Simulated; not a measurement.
Consider Al9Ga7P16 (cell with a defect).

```xyz
32
Lattice="0.0000 -7.7922 5.5020 0.0000 7.7922 5.5020 -7.7922 0.0000 -5.5020" Properties=species:S:1:pos:R:3 pbc="T T T"
Al   -1.9456   -1.9438    2.7507
Al   -1.9440    1.9525    2.7511
Al   -1.9462   -5.8414    2.7506
Al   -1.9438   -1.9454    8.2526
Al   -5.8394   -1.9447    2.7502
Al   -5.8387   -5.8409    2.7505
Al   -5.8410    1.9526    2.7509
Al   -5.8415    5.8458    2.7507
Al   -3.8916    3.9005    5.5002
Ga   -3.8923    0.0053   -0.0009
Ga   -3.8925    0.0019    5.5018
Ga   -3.8919   -3.8923    5.5011
Ga   -7.7900   -3.8929    0.0014
Ga   -7.7879    0.0037    5.5010
Ga   -7.7880    0.0042   -0.0012
Ga   -7.7869    3.8993    0.0010
P    -7.7892   -1.9437   -4.1208
P    -7.7880    1.9504   -4.1198
P    -7.7890    1.9508    1.3820
P    -7.7884   -1.9431    1.3811
P    -3.8922   -1.9487    1.3784
P    -3.8924   -5.8359    1.3774
P    -3.8926    1.9521    1.3814
P    -3.8926    5.8470    1.3817
P    -1.9441   -3.8926    4.1197
P    -1.9441    0.0037    4.1201
P    -1.9438    0.0031    9.6219
P    -1.9473    3.8998    4.1220
P    -5.8405   -3.8928    4.1201
P    -5.8405    0.0030   -1.3828
P    -5.8404    0.0033    4.1192
P    -5.8369    3.8993    4.1233
```

Level of theory: DFT PBE, scalar-relativistic, plane waves, PAW.

Q: What will maps of the valence pseudo-density and electron localisation function show?

A: Al–P (2.38 Å): ρ at the midpoint is about 0.51 e/Å³; the ELF peaks at about 0.95 between the atoms; localised, covalent bonding.
Ga–P (2.39 Å): the density is about 0.51 e/Å³ at the midpoint; the ELF peaks at about 0.90 in the valence shell of P, 0.7 Å from its nucleus, and is about 0.75 at the midpoint.

Q: Does the calculation make it a metal, or give it a gap?

A: It is gapped, with a Kohn–Sham gap of 2.3 eV at the computed k-points, an upper bound to the gap of this method.

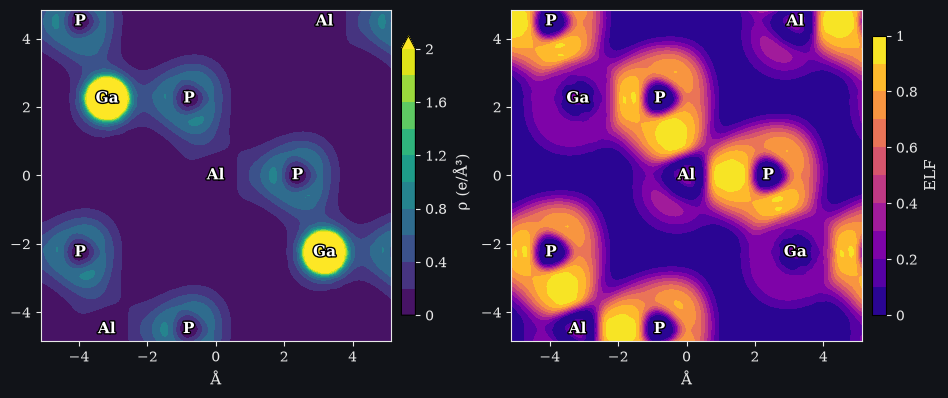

Computed valence pseudo-density and electron localisation function on the (100) plane of the calculation cell, in this order. 

In a PAW calculation such maps are meaningful between the atoms, not at the nuclei.

Time and hardware: the PBE relaxation behind this (32 atoms in its input) took 54 s of wall time on 4 threads of Intel Xeon Platinum 8488C (Sapphire Rapids), with a peak memory of 1.9 GiB. Launch command: `dft run input.yaml --threads 4 --pin off --max-ram 10240MiB --backend cpu --events-out ev --progress --plain --runs-dir out`. The host was shared with other jobs. The program was a development build.
